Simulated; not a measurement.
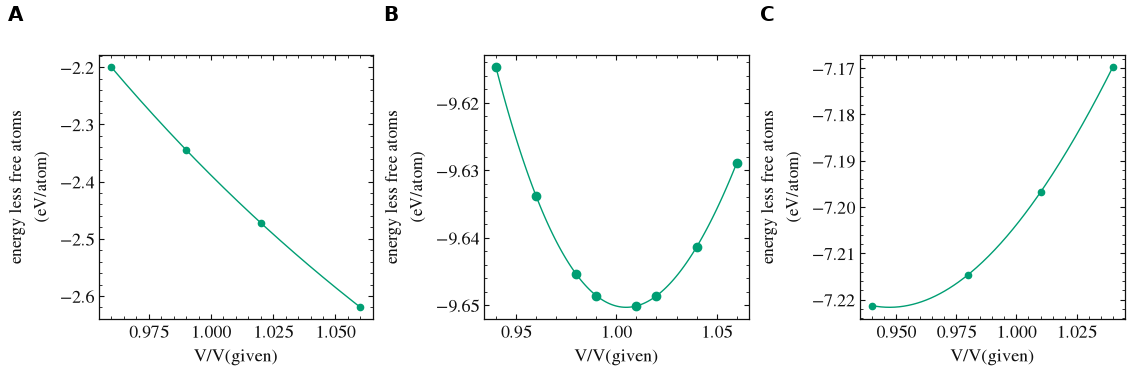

Each panel shows the energy less free atoms against V/V(given) for one of these solids: C, Fmmm (No. 69), 8.7 Å³/atom; NaCl, Pm-3m (No. 221), 11.7 Å³/atom; Ti, P6_3/mmc (No. 194), 17.7 Å³/atom.

Computed with an electronic-structure code: periodic Kohn-Sham DFT of a crystal at fixed atoms, scaled to the stated factor times the given cell; pressure positive in compression, energy less spherical unpolarised free atoms. Level: PBEsol.

> Which panel belongs to which solid?

A is NaCl (energy less free atoms from −2.6197 eV/atom to −2.2001 eV/atom); B is C (energy less free atoms from −9.6501 eV/atom to −9.6147 eV/atom, V0 8.788 Å³/atom, B0 282 GPa); C is Ti (energy less free atoms from −7.2213 eV/atom to −7.1698 eV/atom).

For C, limits of the calculation: small gap, it may come from the mesh; shape and atomic fractions are frozen while scaling, which makes layered, chain and framework solids too stiff.

For NaCl, limits of the calculation: the volumes run don't bracket the minimum of the energy, so any equilibrium value is extrapolated.

For Ti, limits of the calculation: shape and atomic fractions are frozen while scaling, which makes layered, chain and framework solids too stiff.

Timing: 16 timed runs behind this (inputs of 2 atoms) needed 5.7 s to 2 min of wall time each (median 63 s), on one thread of Arm Neoverse V1 or Arm Neoverse V2. Launch command: `dft run input.yaml --threads 1 --pin off --max-ram 3072MiB --backend cpu --events-out ev --progress --plain --runs-dir out`. The hosts were shared, and the program was a development build.
